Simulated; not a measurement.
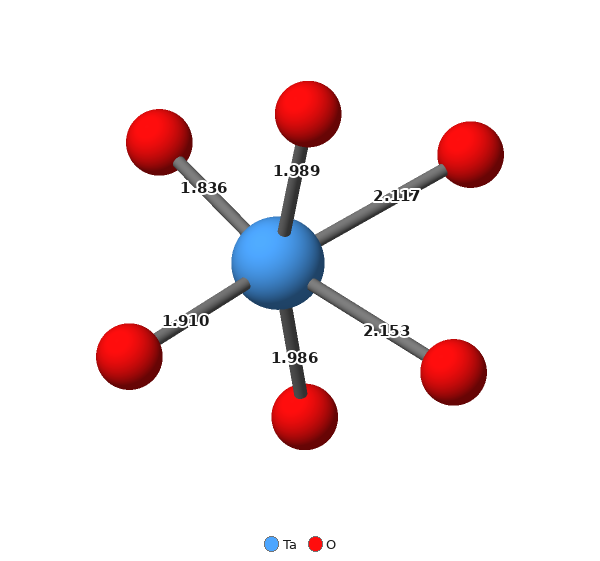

The surroundings of site Ta1 (at 0.140, 0.246, 0.763) in Ta$_{2}$O$_{5}$ (C2/c), with bond lengths in Å.

Origin of the cell: the end point of a relaxation (final pressure about 1 GPa) with DFT, PAW plane waves, r2scan.

```
CELL_PARAMETERS angstrom
12.78530 0.00000 0.00000
0.00000 4.85370 0.00000
-1.36195 0.00000 5.35719
ATOMIC_POSITIONS crystal
Ta 0.13997 0.24629 0.76329
Ta 0.36003 0.74629 0.73671
Ta 0.36003 0.25371 0.23671
Ta 0.13997 0.75371 0.26329
O 0.00000 0.10013 0.75000
O 0.00000 0.89987 0.25000
O 0.39066 0.05613 0.52885
O 0.10934 0.55613 0.97115
O 0.10934 0.44387 0.47115
O 0.39066 0.94387 0.02885
O 0.29491 0.42869 0.87272
O 0.20509 0.92869 0.62728
O 0.20509 0.07131 0.12728
O 0.29491 0.57131 0.37272
Ta 0.63997 0.74629 0.76329
Ta 0.86003 0.24629 0.73671
Ta 0.86003 0.75371 0.23671
Ta 0.63997 0.25371 0.26329
O 0.50000 0.60013 0.75000
O 0.50000 0.39987 0.25000
O 0.89066 0.55613 0.52885
O 0.60934 0.05613 0.97115
O 0.60934 0.94387 0.47115
O 0.89066 0.44387 0.02885
O 0.79491 0.92869 0.87272
O 0.70509 0.42869 0.62728
O 0.70509 0.57131 0.12728
O 0.79491 0.07131 0.37272
```

Bond valence s = exp((R0 − d)/b), R0 fitted to published crystal structures with b = 0.37 Å; R0 in Å: Ta5+–O 1.909.

Question: Calculate the bond-valence sum of Ta1 from the bonds drawn.

Answer: 1 × 1.218 + 1 × 0.997 + 1 × 0.812 + 1 × 0.806 + 1 × 0.570 + 1 × 0.517 = 4.92 v.u., against a formal valence of 5: a close match.

Question: And over the whole structure?

Answer:
```json
{"site": "Ta1", "x, y, z": "0.140, 0.246, 0.763", "formal valence": "+5", "bond-valence sum": "5.04", "difference": "0.04"}
{"site": "O1", "x, y, z": "0.000, 0.100, 0.750", "formal valence": "−2", "bond-valence sum": "2.05", "difference": "0.05"}
{"site": "O2", "x, y, z": "0.391, 0.056, 0.529", "formal valence": "−2", "bond-valence sum": "2.08", "difference": "0.08"}
{"site": "O3", "x, y, z": "0.295, 0.429, 0.873", "formal valence": "−2", "bond-valence sum": "1.94", "difference": "-0.06"}
```

These sums include all anions within 5 Å. The global instability index (root mean square of the differences over all atoms) is 0.06 v.u.: little strain.

The run behind this (14 atoms in its input) needed 4.6 min of wall time on 2 threads of Arm Neoverse V1. Launch command: `dft run input.yaml --threads 2 --pin off --max-ram 3584MiB --backend cpu --events-out ev --progress --plain --runs-dir out`. The host was shared, so the time is rough. The program was a development build.
